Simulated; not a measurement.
Cell and atoms:

```cif
data_structure
_symmetry_space_group_name_H-M 'P 1'
_symmetry_Int_Tables_number 1
_cell_length_a 5.9360
_cell_length_b 5.0780
_cell_length_c 7.2050
_cell_angle_alpha 90.000
_cell_angle_beta 90.000
_cell_angle_gamma 90.000
_cell_volume 217.18
loop_
_atom_site_label
_atom_site_type_symbol
_atom_site_fract_x
_atom_site_fract_y
_atom_site_fract_z
_atom_site_occupancy
Rb1 Rb 0.25000 0.50000 0.70730 1
Rb2 Rb 0.75000 0.50000 0.29270 1
Te1 Te 0.25000 0.00000 0.29650 1
Te2 Te 0.75000 0.00000 0.70350 1
Au1 Au 0.00000 0.00000 0.00000 1
Au2 Au 0.50000 0.00000 0.00000 1
```

What would you see if this were drawn?

Answer. The structure is one of RbTeAu. It belongs to space group Pmma (No. 51) and has a primitive orthorhombic lattice. Atoms per cell: 6 (2 Rb, 2 Te, 2 Au). Each Te has six Rb and two Au (3.90 to 3.91 Å to Rb, 2.60 Å to Au). Au is coordinated by two Te in a linear arrangement at 2.60 Å. Some metal-metal contacts may not be counted. With all bonds counted the structure is a three-dimensional framework. Leaving out the bonds to Rb, what remains is TeAu chains along [100].

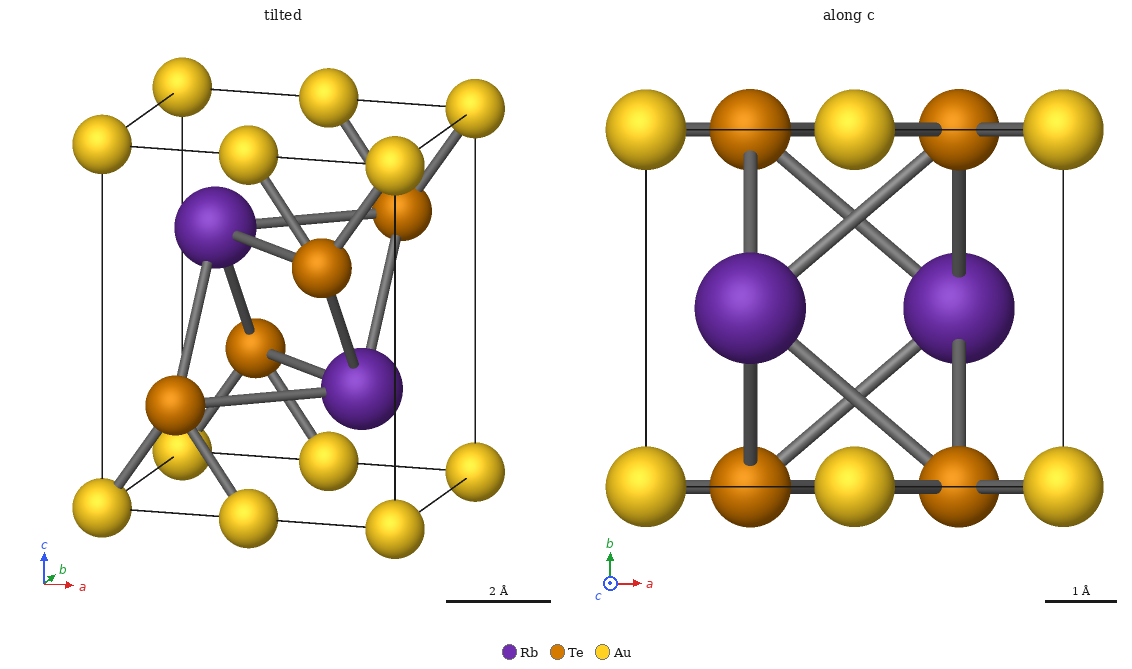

The image is a ball-and-stick drawing of a crystal, viewed slightly off an axis and along the c axis. One conventional unit cell is framed, with atoms on its boundary repeated. Colours: rubidium purple, tellurium orange, gold yellow.

Provenance: a structure as deposited in the Crystallography Open Database. Earlier steps of the study may have refined or changed the cell and positions. It was run through an electronic-structure code as a DFT input.

Time and hardware: the run behind this (6 atoms in its input) took 6.6 min (wall time) on 2 threads of Arm Neoverse V1. The command was `dft run input.yaml --threads 2 --pin off --max-ram 6144MiB --backend cpu --events-out ev --progress --plain --runs-dir out`. The host was shared with other jobs. The program was a development build.
